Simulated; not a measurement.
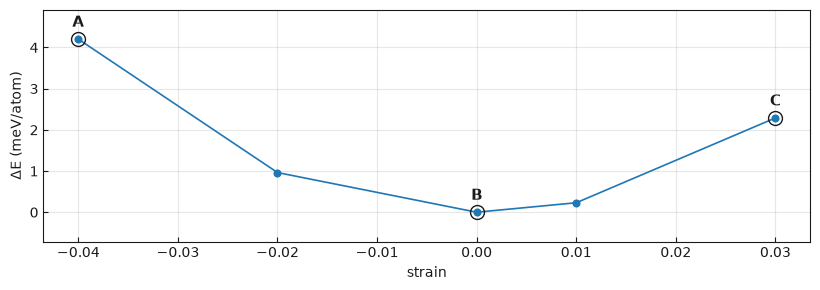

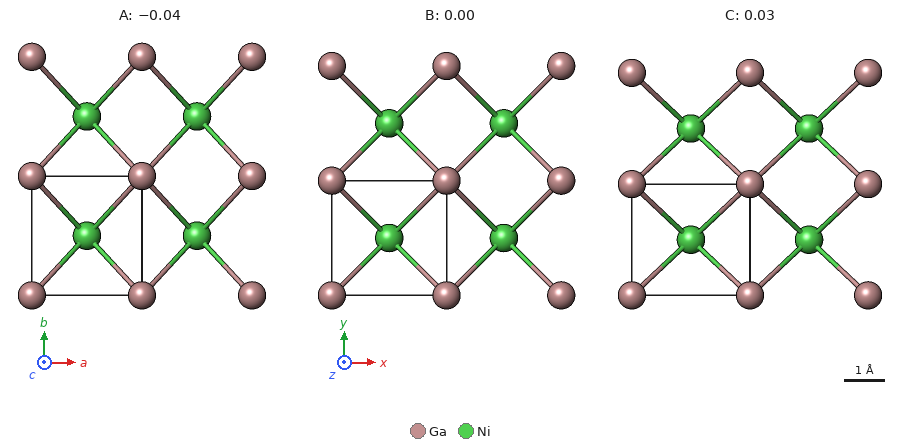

A crystal of GaNi (Pm-3m): the cell is strained along x and oppositely along y, with the atoms kept at their fractional coordinates. x, y and z are the Cartesian axes of the input. The lettered frames are marked on the plot. A ball-and-stick model of the cell of the calculation, repeated 2 × 2 × 3 with one cell outlined, seen along the c axis.

All numbers below come from DFT PBEsol, scalar-relativistic, plane waves, PAW. Set-up: plane-wave cutoff 420 eV; k-point mesh 16 × 16 × 16; occupations gaussian; smearing width 0.15 eV; no spin polarisation. Energies (free energies at the smearing named) are counted from the cell as listed in its source, which wasn't relaxed.

Read off the main features of the energy profile.

Answer. Of the computed points the lowest is at the strain 0.00, 0.00 meV/atom. The unrelaxed reference is under a pressure of −2.3 GPa. The distortion takes the space group from Pm-3m to Pmmm. At the strain −0.04 the cell of the drawing goes a 2.886 → 2.771 Å, b 2.886 → 3.001 Å.

Cost: 5 of the runs behind this (PBEsol single point; inputs of 2 atoms) needed 6.1 to 20 s of wall time each (median 18 s), on one thread of Arm Neoverse V1 (where recorded). Some hosts were shared with other jobs. The program was a development build.
